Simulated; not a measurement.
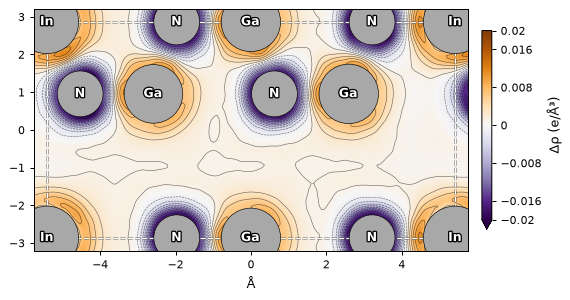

InGa3N4. Difference of the valence pseudo-densities of two functionals at the same geometry, on the (110) plane of the calculation cell: one of LDA and PBE less the other.

Both computed with an electronic-structure code (plane waves, PAW), on the same k-point mesh. Grey discs cover the atomic cores.

```xyz
8
Lattice="3.3056 0.0000 0.0000 -1.6528 2.8627 0.0000 0.0000 0.0000 10.8252" Properties=species:S:1:pos:R:3 pbc="T T T"
In    0.0000    0.0000   10.8093
Ga    1.6528    0.9542    2.8090
Ga    1.6528    0.9542    7.9891
Ga    0.0000    0.0000    5.3933
N     1.6528    0.9542    0.8656
N     1.6528    0.9542    6.0185
N     0.0000    0.0000    3.4255
N     0.0000    0.0000    8.6080
```

**Which was subtracted from which, and what does the map show?**

It is LDA less PBE. Against PBE, LDA gives more density around In (+0.008 e/Å³ on average at 1.1 Å from the nucleus), more density around Ga (+0.006 e/Å³ on average at 1.0 Å from the nucleus), less density around N (−0.011 e/Å³ on average at 0.8 Å from the nucleus) and a change of +0.006 e/Å³ at the midpoint of Ga–N and +0.009 e/Å³ at the midpoint of In–N.

Wall times with 8 atoms in the input: PBE single point, 34 s; LDA single point, 40 s. They ran on 2 threads of Intel Xeon at 2.5 GHz (Skylake/Cascade Lake). This isn't a like-for-like benchmark. The hosts were shared with other jobs. The program was a development build.
